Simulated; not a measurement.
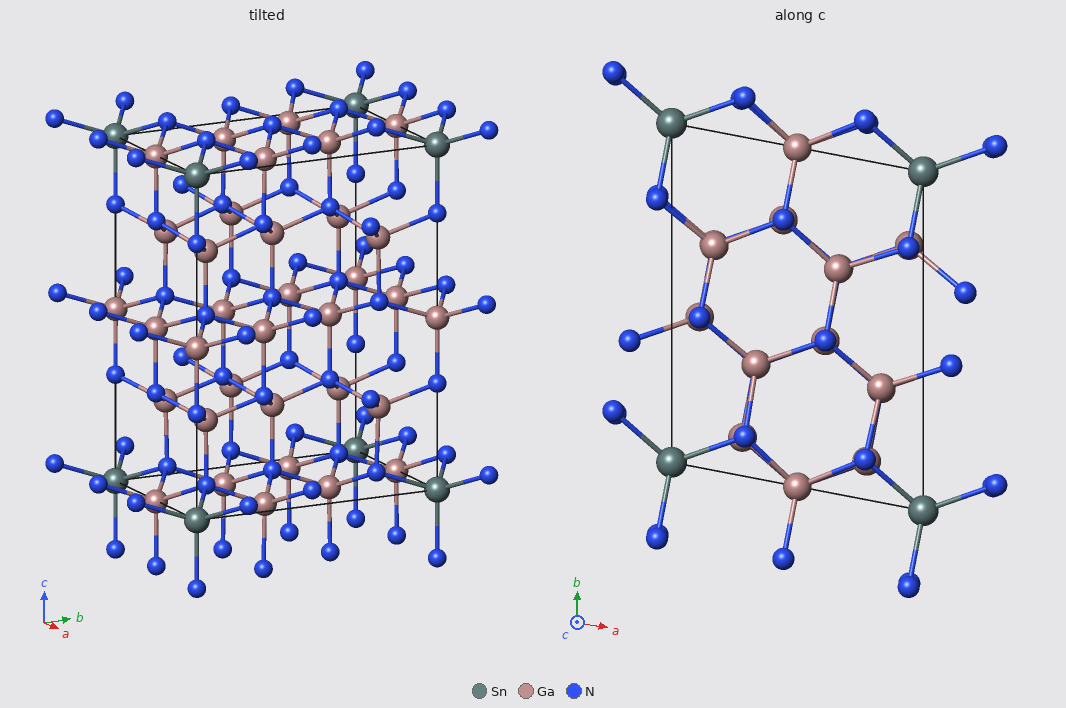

Shown here is a ball-and-stick view of the crystal, taken slightly off an axis and along the c axis. The cell (the run's own, in a reduced setting) is outlined; an atom on or near a face, edge or corner is repeated at each equivalent position. Some neighbours outside the box are added.

Cell constants: a = 6.360 Å, b = 8.413 Å, c = 10.332 Å, α = 90.00°, β = 90.00°, γ = 100.89°.

The composition is Ga23SnN24.

What is the coordination of Ga?

Each Ga has four N in a tetrahedral arrangement at about 1.9 Å.

What lies around Sn?

Each Sn has four N in a tetrahedral arrangement at about 2.0 Å.

Describe the bonded network.

The bonds build a three-dimensional framework.

Provenance: a structure as deposited in the Crystallography Open Database, repeated into a supercell with a point defect put in. The atoms were relaxed in a fixed cell with the program, DFT, PBE, plane-wave PAW, scalar-relativistic.

At this level of theory the cell isn't at rest (compressed, at 11 GPa), so its distances can differ from those at equilibrium, the more so the softer the solid.

Run time: a run of the calculation behind this (48 atoms in its input) needed 6.6 min on 4 threads of Arm Neoverse V1, with a peak memory of 4.3 GiB. Command: `dft run input.yaml --threads 4 --pin off --max-ram 8192MiB --backend cpu --events-out ev --progress --plain --runs-dir out`. The host was shared, so the time is rough. The program was a development build.
